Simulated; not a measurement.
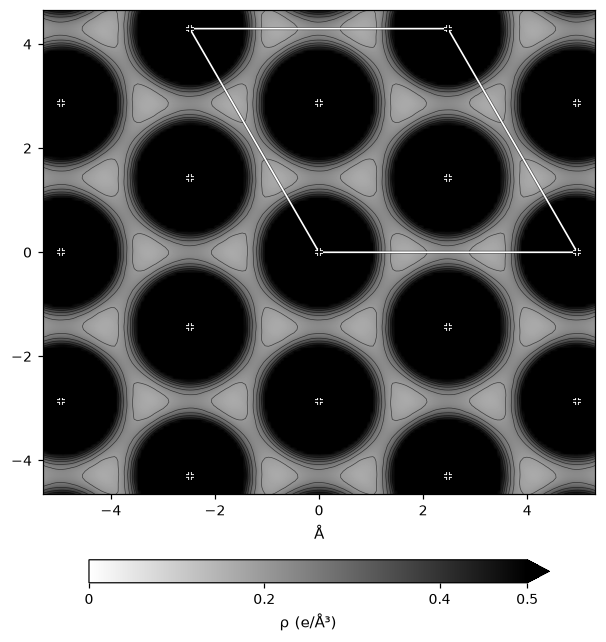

The valence pseudo-density on a plane through atoms (crosses mark nuclei in the plane).

Method: DFT PBEsol, scalar-relativistic, plane waves, PAW.

Candidates:
A. Ag, a = 2.87 Å, b = 4.05 Å, c = 4.96 Å, α = 114.08°, β = 106.83°, γ = 90.00°. Space group Immm; a cell that goes back to a database of computed crystals (as listed there, or changed since), not necessarily the ambient phase; computed without spin polarisation.
B. Sn, a = 3.13 Å, b = 3.13 Å, c = 6.02 Å, α = 90.00°, β = 90.00°, γ = 90.00°. Space group I4/mmm; computed pressure about −4 GPa in this cell.

Which candidate gave the map?

Answer. Candidate A: Ag on the (11̄0) plane of the calculation cell, which holds Ag. Ag–Ag (2.87 Å): ρ at the midpoint is about 0.23 e/Å³.

Wall times: PBEsol single point, 28 s on one thread of Arm Neoverse V1; PBEsol cell relaxation (3 atoms), 37 s on one thread of AMD EPYC 9R45 (Zen 5). This isn't a like-for-like benchmark. The hosts were shared, so the times are rough. The program was a development build.
